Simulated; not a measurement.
**Si₁₆Au (cell charge +1, with a compensating background) (cell with a defect): density, localisation and related maps**

```xyz
17
Lattice="0.0000 5.4338 -5.4338 5.4338 5.4338 0.0000 5.4338 0.0000 -5.4338" Properties=species:S:1:pos:R:3 pbc="T T T"
Si    1.3743    1.5234   -1.4664
Si    3.9161    4.0645   -1.4658
Si    1.4883    3.9517   -3.8723
Si    3.7754    7.0982   -3.8811
Si    4.2610    1.1790   -4.2451
Si    6.6647    4.2090   -4.0416
Si    4.0737    4.1887   -6.6886
Si    6.6846    6.7997   -6.6880
Si    5.2418    5.6306   -2.8396
Si    2.9552    2.4842   -2.8309
Si    5.3533    8.0615   -5.2466
Si    2.8124    5.5196   -5.2463
Si    8.0876    5.3969   -5.4588
Si    5.4766    2.7864   -5.4590
Si    7.9023    8.4047   -7.9028
Si    5.4987    5.3750   -8.1053
Au    6.0767   10.2309   -6.0667
```

All numbers below come from DFT PBEsol, scalar-relativistic, plane waves, PAW.

The density is the valence pseudo-density of a PAW calculation; it isn't the true density close to the nuclei.

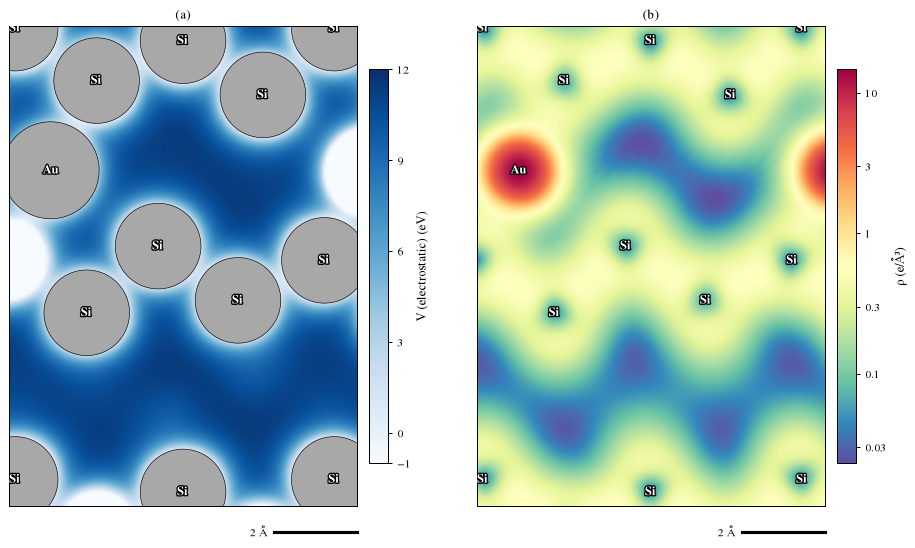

Figure 1. (a) electrostatic potential energy of an electron; (b) valence electron density on the (11̄0) plane of the calculation cell. Grey discs cover the atomic cores in the potential map.

Read the bonding off the picture.

- The section cuts through Si and Au sites.
- Si–Si (2.30 Å): the density is about 0.59 e/Å³ at the midpoint.
- Si–Au (2.43 Å): ρ at the midpoint is about 0.56 e/Å³.
- Si–Si (2.33 Å): ρ is about 0.58 e/Å³ halfway.
- Between the atoms the lowest density in this plane is 0.02 e/Å³.
- Outside the cores the potential energy rises away from the atoms and is highest about 2.3 Å from the nearest atoms; its zero is arbitrary.

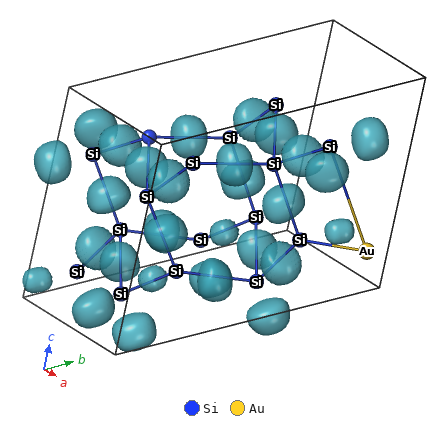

Figure 2. Isosurface of the electron localisation function at 0.85 (cyan), seen slightly off an axis. Only the valence region is drawn (cores and ρ < 0.01 e/Å³ removed). Sticks mark near contacts.

Describe the localisation domains.

The ELF exceeds this value in 30 regions between bonded Si–Si atoms (shared pairs), counted in one cell of 17 atoms. Regions shared between cells count once.


Si–Si (2.30 Å): the ELF peaks at about 0.95 between the atoms; localised, covalent bonding. Si–Au (2.43 Å): the ELF peaks at about 0.65 in the valence shell of Si, 0.9 Å from its nucleus, and is about 0.40 at the midpoint.

The PBEsol relaxation behind this (17 atoms in its input) took 1.8 min of wall time on 4 threads of Arm Neoverse V2, with a peak memory of 0.86 GiB. Launch command: `dft run input.yaml --threads 4 --pin off --max-ram 10240MiB --backend cpu --events-out ev --progress --plain --runs-dir out`. The host was shared, and the program was a development build.
